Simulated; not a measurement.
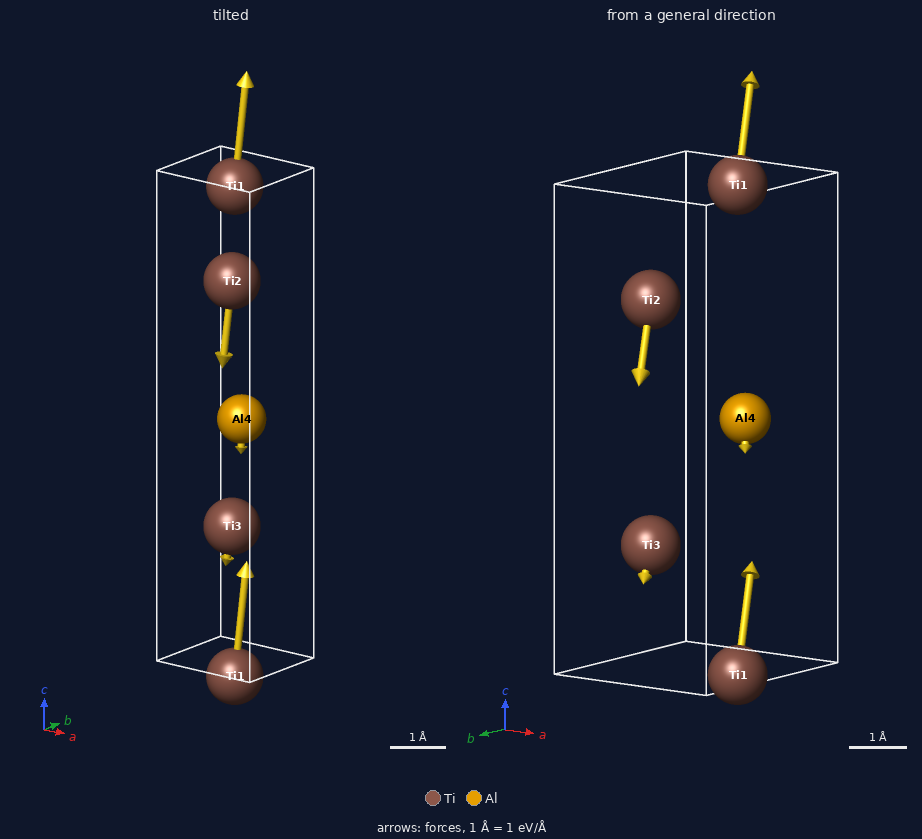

A spheres-only picture of a crystal structure, seen slightly off an axis and from a general direction. Thin lines show the simulation cell, with boundary atoms drawn in all their periodic places. The arrows are the computed forces on the atoms.

System: Ti3Al. Run with DFT r2SCAN, scalar-relativistic, plane waves, PAW and these settings: wavefunction cutoff 500 eV, 12×12×4 k-mesh, Gaussian smearing of 0.15 eV, no spin polarisation.

Q: Is the structure at rest?

A: No. The atoms still feel forces of up to about 1.7 eV/Å, far above a usual threshold of 0.01 to 0.03 eV/Å.

Q: Which atom is pushed hardest?

A: Ti1, about 1.7 eV/Å.

Origin of the cell: a structure listed in the Materials Project. The cell was then strained or its atoms displaced on purpose. It was run through an electronic-structure code as a DFT input.

Cost: the r2SCAN single point behind this (4 atoms in its input) needed 39 s (wall time) on 2 threads of Arm Neoverse V2, with a peak memory of 0.81 GiB. The host was shared with other jobs. The program was a development build.
